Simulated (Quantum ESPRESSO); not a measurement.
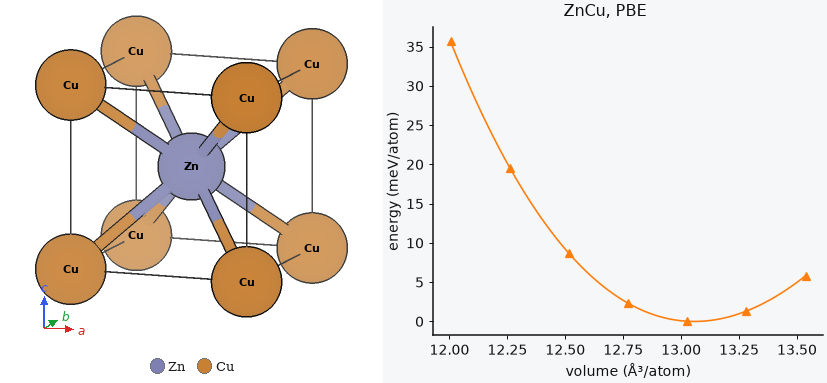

Plotted: energy against volume for ZnCu, space group Pm-3m (No. 221). The conventional cell is drawn beside the plot.

The given structure:
```yaml
crystal:
  lattice:
    - [2.94500, 0.00000, 0.00000]
    - [0.00000, 2.94500, 0.00000]
    - [0.00000, 0.00000, 2.94500]
  atoms:
    - { symbol: Zn, position: [0.50000, 0.50000, 0.50000] }
    - { symbol: Cu, position: [0.00000, 0.00000, 0.00000] }
```

Calculation (Quantum ESPRESSO 7.5): plane-wave DFT, no spin polarisation; energies at scaled volumes of the given cell, shape and fractions fixed, counted from the fit's minimum, third-order Birch-Murnaghan fit. Level: PBE.

```
       setting                    value
        k mesh                    9×9×9
   occupations              Fermi–Dirac
smearing width                  0.05 eV
    potentials  SSSP 1.3 efficiency PBE
   wave cutoff                 748.3 eV
density cutoff                  5987 eV
```

From this curve and the settings, what does the calculation give for the pressure at the same points?

The pressure falls from 11.46 GPa at volume 12.00 Å³/atom to −4.08 GPa at 13.54 Å³/atom, and changes sign near 13.01 Å³/atom.

```tsv
volume (Å³/atom)	pressure (GPa)
12.00	11.46
12.26	7.99
12.52	4.98
12.77	2.27
13.03	-0.14
13.28	-2.21
13.54	-4.08
```

The PBE equation of state behind this (2 atoms in its input) needed 2.8 min on one thread of Arm Neoverse V1. The command was `OMP_NUM_THREADS=1 pw.x -in pw.in > pw.out`. The host was shared, so the time is rough.
